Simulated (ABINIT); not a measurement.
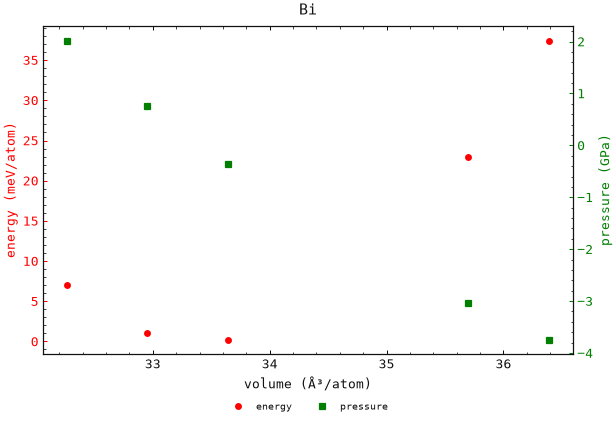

The picture above shows the energy and pressure against volume for Bi, space group P2_1/m (No. 11).

Starting cell:
```
CELL_PARAMETERS angstrom
4.65841 0.00000 0.00000
0.00000 4.52639 0.00000
-0.34597 0.00000 6.51195
ATOMIC_POSITIONS crystal
Bi 0.25137 0.25000 0.74873
Bi 0.74863 0.75000 0.25127
Bi 0.24989 0.25000 0.24888
Bi 0.75011 0.75000 0.75112
```

Computed with ABINIT 10.8.3: plane-wave DFT, no spin polarisation; energies at scaled volumes of the given cell, shape and fractions fixed, counted from the fit's minimum, third-order Birch-Murnaghan fit. Level: PBEsol.

```json
{"setting": "k mesh", "value": "6×6×4"}
{"setting": "occupations", "value": "Fermi–Dirac"}
{"setting": "smearing width", "value": "0.05 eV"}
{"setting": "potentials", "value": "JTH PAW PBE v2.0"}
{"setting": "wave cutoff", "value": "598.7 eV"}
{"setting": "program settings", "value": "ecut fine grid 1197.3 eV"}
```

The points at volume 34.33 Å³/atom and 35.01 Å³/atom are left out of the plot. What values does the calculation give there?

```tsv
volume (Å³/atom)	energy (meV/atom)	pressure (GPa)
34.33	3.91	-1.36
35.01	11.62	-2.25
```

Caveats: pressures at fixed basis lie under the slope of the energies; spin-orbit coupling left out, heavy elements; the atomic fractions, and in a volume scan the shape, are frozen while scaling, which makes layered, chain and framework solids too stiff.

Run time: the PBEsol equation of state behind this (4 atoms in its input) needed 26 min of wall time on 4 MPI ranks of Intel Xeon Platinum 8259CL (Skylake/Cascade Lake). Command: `mpirun --bind-to none -np 4 abinit run.abi > log 2>&1`. The host was shared with other jobs.
